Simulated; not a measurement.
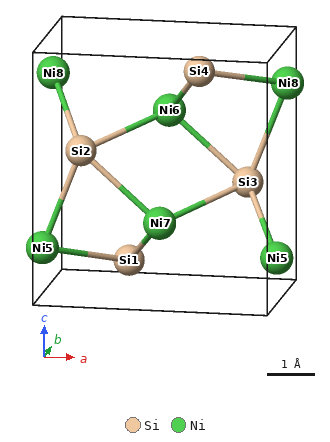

**Figure 1.** The structure (ball-and-stick view of the cell of the calculation, seen slightly off an axis; atoms are numbered from 1 in the order of the input). An atom can appear more than once, as a periodic image.

**Two runs on NiSi**

System: NiSi (P1, 8 atoms in the cell).
Method of run 1: DFT PBE, scalar-relativistic, plane waves, PAW, no spin polarisation.

The structure derives from an entry of the Crystallography Open Database. Text and figures count atoms from 1; the logs count them from 0 in places.

## The input, run 1
```yaml
crystal:
  lattice:
    - [5.1540864075, 0.0, 0.0]
    - [0.0, 3.3754900134, 0.0]
    - [0.0, 0.0, 5.6197139366]
  atoms:
    - { symbol: Si, position: [0.3174350522, 0.7533650923, 0.0843068174] }
    - { symbol: Si, position: [0.1747540457, 0.246883758, 0.5835079384] }
    - { symbol: Si, position: [0.8232057801, 0.7600875162, 0.4129601707] }
    - { symbol: Si, position: [0.680006385, 0.2458447423, 0.9179341907] }
    - { symbol: Ni, position: [0.009702275, 0.2517327798, 0.1923685261] }
    - { symbol: Ni, position: [0.4904715454, 0.7427150586, 0.6860218135] }
    - { symbol: Ni, position: [0.5097083958, 0.2543774837, 0.3089293297] }
    - { symbol: Ni, position: [0.9947165208, 0.7449935692, 0.8139712135] }
basis:
  ecutwfc: 420
kpoints:
  mp_grid: { grid: [8, 10, 6] }
hamiltonian:
  xc: pbe
scf:
  occupations: { method: gaussian, width: 0.15 }
output:
  forces: true
  stress: true
  eigenvalues: true
```

Command:
```bash
dft run input.yaml --threads 2 --pin off --max-ram 5120MiB --backend cpu --events-out ev --progress --plain --runs-dir out
```

Hardware: 2 threads of Arm Neoverse V1, 24 GiB of memory available, shared host.

## Output, shortened to warnings, some set-up lines, iterations and results (run 1)
```
Basis set: ecut = 420 eV, 1913 PW (Γ), exchange–correlation on 72×48×80 points (8 copies of the dense FFT grid, shifted against one another)
Symmetry: 1 space group operations
k-points: 244 of 480 (time reversal used)
Initial density: superposition of atomic densities (neutral atoms: chi_scale 0, normalization atom), corrected by the library's trained network
[...]
SCF iter   1: F=—  HF=-25906.139495 eV  |F-HF|=—  |Δ(HF+E_count)|=         —  Δρ=3.49e-3  dr2=3.42e-3  ethr=1.77e-3  ⟨swp⟩=7.0  Hψ=50030  notcnv=0
SCF iter   2: F=—  HF=-25906.139712 eV  |F-HF|=—  |Δ(HF+E_count)|=   2.16e-4  Δρ=1.99e-3  dr2=1.60e-3  ethr=3.89e-6  ⟨swp⟩=2.0  Hψ=25312  notcnv=0
SCF iter   3: F=—  HF=-25906.139833 eV  |F-HF|=—  |Δ(HF+E_count)|=   1.21e-4  Δρ=7.99e-4  dr2=3.81e-4  ethr=1.82e-6  ⟨swp⟩=2.0  Hψ=16990  notcnv=0
SCF iter   4: F=—  HF=-25906.139784 eV  |F-HF|=—  |Δ(HF+E_count)|=   4.89e-5  Δρ=2.42e-4  dr2=4.83e-5  ethr=4.33e-7  ⟨swp⟩=2.4  Hψ=17523  notcnv=0
SCF iter   5: F=—  HF=-25906.139777 eV  |F-HF|=—  |Δ(HF+E_count)|=   6.46e-6  Δρ=6.41e-5  dr2=4.37e-6  ethr=5.49e-8  ⟨swp⟩=2.3  Hψ=19057  notcnv=0
SCF iter   6: F=—  HF=-25906.139776 eV  |F-HF|=—  |Δ(HF+E_count)|=   7.23e-7  Δρ=2.35e-5  dr2=4.93e-7  ethr=4.96e-9  ⟨swp⟩=2.0  Hψ=18087  notcnv=0
SCF iter   7: F=—  HF=-25906.139776 eV  |F-HF|=—  |Δ(HF+E_count)|=  1.53e-10  Δρ=1.26e-5  dr2=1.08e-7  ethr=1.14e-10  ⟨swp⟩=8.4  Hψ=55190  notcnv=0
SCF iter   8: F=-25906.139776 eV  HF=-25906.139776 eV  |F-HF|=3.52e-8  |Δ(HF+E_count)|=   9.97e-9  Δρ=6.39e-6  dr2=2.96e-8  ethr=1.14e-10  ⟨swp⟩=4.0  Hψ=45477  notcnv=0
SCF 1 converged in 8 iterations: F = -25906.139776 eV  dr2 = 2.96e-8
SCF converged after 8 iterations
Free energy (F): -25906.139776 eV
Harris-Foulkes:  -25906.139776 eV  (|F-HF|=3.52e-8)
Internal energy: -25906.119914 eV  (E = F + TS)
E sigma→0 (E₀):  -25906.129845 eV
Entropy (-TS):   -0.019863 eV (-2.483 meV/atom)
Fermi energy:    14.554436 eV
--- Per-component energies (eV) ---
  E_band       = -1316.204523
  E_kinetic    = 1309.030491
  E_local      = -17896.328425  (includes V_loc(G=0)·N_el)
  E_nonlocal   = 2636.339460
  E_hartree    = 7690.522512
  E_xc         = -568.795160
  E_vxc        = -636.449738  (∫ρ·V_xc dr)
  E_paw        = -8568.515961  (= ΣΔE_a)
  E_vpaw       = -2109.867167  (= ΣTr[D̂ρ^β])
  E_aug_tail   = 0.002191  (compensation charges beyond the density's cutoff)
  E_ewald      = -10508.375022
  E_smearing   = -0.019863  (= −TS)
  E_closure    = -0.000000  (closes the sum)
  Σ components = -25906.139776   (vs F -25906.139776, Δ=0.00e0)
--- Forces (eV/Å), atoms counted from 1 ---
  atom   1  Si     0.33346878    -0.03028817     0.04020045
  atom   2  Si     0.29942255     0.00524650     0.03723943
  atom   3  Si    -0.23179663    -0.28255208     0.26158231
  atom   4  Si    -0.08416242    -0.00275756    -0.16830461
  atom   5  Ni    -0.03758327     0.10662433    -0.26729026
  atom   6  Ni     0.15395756     0.15417475     0.10781634
  atom   7  Ni    -0.13659139    -0.03846150     0.13884881
  atom   8  Ni    -0.29671247     0.08801058    -0.15008811
  max |Σ_I F_I| component: 4.36e-6 eV/Å
--- Stress (GPa, compression-positive) ---
        0.152366       0.087280       0.317865
        0.087280       0.121358      -0.225810
        0.317865      -0.225810       0.138380
  P = ⅓ Tr σ = 0.1374 GPa (1.374 kbar)
```

The input of run 2 differs as follows (lines with − go, lines with + come):
```diff
-    - { symbol: Si, position: [0.3174350522, 0.7533650923, 0.0843068174] }
-    - { symbol: Si, position: [0.1747540457, 0.246883758, 0.5835079384] }
-    - { symbol: Si, position: [0.8232057801, 0.7600875162, 0.4129601707] }
-    - { symbol: Si, position: [0.680006385, 0.2458447423, 0.9179341907] }
-    - { symbol: Ni, position: [0.009702275, 0.2517327798, 0.1923685261] }
-    - { symbol: Ni, position: [0.4904715454, 0.7427150586, 0.6860218135] }
-    - { symbol: Ni, position: [0.5097083958, 0.2543774837, 0.3089293297] }
-    - { symbol: Ni, position: [0.9947165208, 0.7449935692, 0.8139712135] }
+    - { symbol: Si, position: [0.3212188803, 0.7500883238, 0.0840950703] }
+    - { symbol: Si, position: [0.178776813, 0.2499792836, 0.5840382397] }
+    - { symbol: Si, position: [0.8212241775, 0.7500931537, 0.4159239418] }
+    - { symbol: Si, position: [0.6788137034, 0.2499423105, 0.9158766812] }
+    - { symbol: Ni, position: [0.0082327862, 0.250044253, 0.188528459] }
+    - { symbol: Ni, position: [0.4917004502, 0.7497934788, 0.6885194718] }
+    - { symbol: Ni, position: [0.5082901229, 0.2500331988, 0.3114793635] }
+    - { symbol: Ni, position: [0.9917430665, 0.7500259978, 0.8115387726] }
+  dispersion: d3bjatm
```

Predict how the results change.

The total energies belong to different models, so their difference says nothing on which is more stable or more accurate. The pressure goes from 0.14 to −4.60 GPa. The largest force goes from 0.449 to 0.022 eV/Å. The SCF takes 6 iterations against 8.

## Output, shortened to warnings, some set-up lines, iterations and results (run 2)
```
Basis set: ecut = 420 eV, 1913 PW (Γ), exchange–correlation on 72×48×80 points (8 copies of the dense FFT grid, shifted against one another)
Symmetry: 1 space group operations
k-points: 244 of 480 (time reversal used)
Initial density: superposition of atomic densities (neutral atoms: chi_scale 0, normalization atom), corrected by the library's trained network
[...]
SCF iter   1: F=—  HF=-25909.530113 eV  |F-HF|=—  |Δ(HF+E_count)|=         —  Δρ=3.38e-3  dr2=2.63e-3  ethr=1.77e-3  ⟨swp⟩=7.0  Hψ=49857  notcnv=0
SCF iter   2: F=—  HF=-25909.530380 eV  |F-HF|=—  |Δ(HF+E_count)|=   2.67e-4  Δρ=1.96e-3  dr2=1.40e-3  ethr=2.99e-6  ⟨swp⟩=2.0  Hψ=25447  notcnv=0
SCF iter   3: F=—  HF=-25909.530505 eV  |F-HF|=—  |Δ(HF+E_count)|=   1.24e-4  Δρ=6.86e-4  dr2=2.55e-4  ethr=1.60e-6  ⟨swp⟩=2.1  Hψ=17018  notcnv=0
SCF iter   4: F=—  HF=-25909.530477 eV  |F-HF|=—  |Δ(HF+E_count)|=   2.79e-5  Δρ=2.04e-4  dr2=3.01e-5  ethr=2.89e-7  ⟨swp⟩=2.2  Hψ=17572  notcnv=0
SCF iter   5: F=—  HF=-25909.530473 eV  |F-HF|=—  |Δ(HF+E_count)|=   4.12e-6  Δρ=6.84e-5  dr2=3.81e-6  ethr=3.42e-8  ⟨swp⟩=2.5  Hψ=19675  notcnv=0
SCF iter   6: F=-25909.530472 eV  HF=-25909.530472 eV  |F-HF|=3.74e-9  |Δ(HF+E_count)|=   5.55e-7  Δρ=8.50e-6  dr2=5.56e-8  ethr=1.14e-10  ⟨swp⟩=8.5  Hψ=64249  notcnv=0
SCF 1 converged in 6 iterations: F = -25909.530472 eV  dr2 = 5.56e-8
SCF converged after 6 iterations
Free energy (F): -25909.530472 eV
Harris-Foulkes:  -25909.530472 eV  (|F-HF|=3.74e-9)
Internal energy: -25909.510721 eV  (E = F + TS)
E sigma→0 (E₀):  -25909.520596 eV
Entropy (-TS):   -0.019752 eV (-2.469 meV/atom)
Fermi energy:    14.554785 eV
--- Per-component energies (eV) ---
  E_band       = -1316.141606
  E_kinetic    = 1308.937012
  E_local      = -17897.849164  (includes V_loc(G=0)·N_el)
  E_nonlocal   = 2636.279776
  E_hartree    = 7691.363123
  E_xc         = -568.774872
  E_vxc        = -636.424055  (∫ρ·V_xc dr)
  E_paw        = -8568.478914  (= ΣΔE_a)
  E_vpaw       = -2109.827790  (= ΣTr[D̂ρ^β])
  E_aug_tail   = 0.002202  (compensation charges beyond the density's cutoff)
  E_ewald      = -10507.626668
  E_disp       = -3.363216  (pairwise vdW)
  E_smearing   = -0.019752  (= −TS)
  E_closure    = -0.000000  (closes the sum)
  Σ components = -25909.530472   (vs F -25909.530472, Δ=0.00e0)
--- Forces (eV/Å), atoms counted from 1 ---
  atom   1  Si    -0.00070607    -0.00188379    -0.00362560
  atom   2  Si     0.00111530    -0.00018451    -0.00099071
  atom   3  Si    -0.00253011    -0.00208848     0.00466225
  atom   4  Si    -0.00013575    -0.00074813     0.00490542
  atom   5  Ni    -0.00316218     0.00073743     0.01754999
  atom   6  Ni     0.00716474     0.00488711     0.01724916
  atom   7  Ni    -0.00654753     0.00001117    -0.01823755
  atom   8  Ni     0.00480186    -0.00073069    -0.02151292
  max |Σ_I F_I| component: 2.51e-7 eV/Å
--- Stress (GPa, compression-positive) ---
       -4.439057       0.000467       0.003727
        0.000467      -4.764348      -0.001995
        0.003727      -0.001995      -4.605922
  P = ⅓ Tr σ = -4.6031 GPa (-46.031 kbar)
```

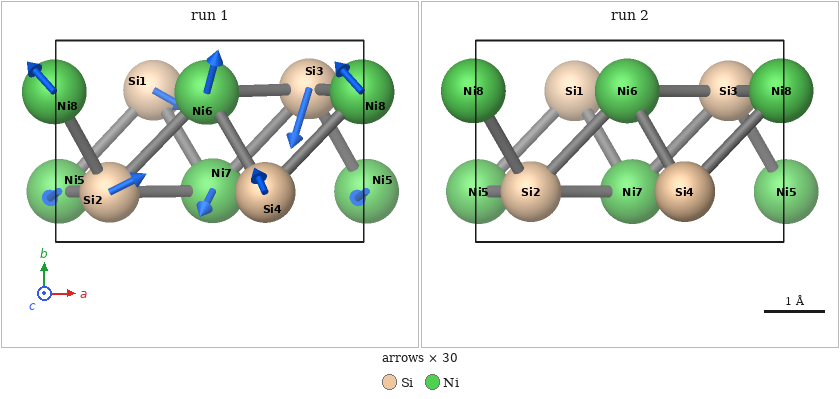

**Figure 2.** The two input geometries at one scale (ball-and-stick view of the cell of the calculation, along the c axis). The blue arrows on the first give the shifts of the atoms relative to the cell, with their mean removed, magnified 30 times. Si3 moves most: 0.039 Å. Largest moves by element: Si 0.039 Å, Ni 0.028 Å. (The mean shift of all atoms is removed.) The cell doesn't change. Among the contacts that change: Si3–Ni5 2.284 → 2.326 Å, Si1–Ni8 2.253 → 2.287 Å, Si2–Ni5 2.357 → 2.390 Å, Si3–Ni8 2.421 → 2.391 Å.

## The two runs side by side

| quantity | run 1 | run 2 |
| --- | --- | --- |
| outcome | converged | converged |
| free energy per atom (eV) | −3238.2675 | −3238.6913 |
| energy per atom, smearing taken to zero (eV) | −3238.2662 | −3238.6901 |
| gap on the mesh (eV) | 0.00 | 0.00 |
| pressure (GPa) | 0.14 | −4.60 |
| largest force (eV/Å) | 0.449 | 0.022 |
| SCF iterations | 8 | 6 |
| irreducible k-points | 244 | 244 |
| plane waves at Γ | 1913 | 1913 |
| wall time (shared host) | 83 s | 69 s |

For both runs: The run has no spin polarisation, so a magnetic state may lie lower.
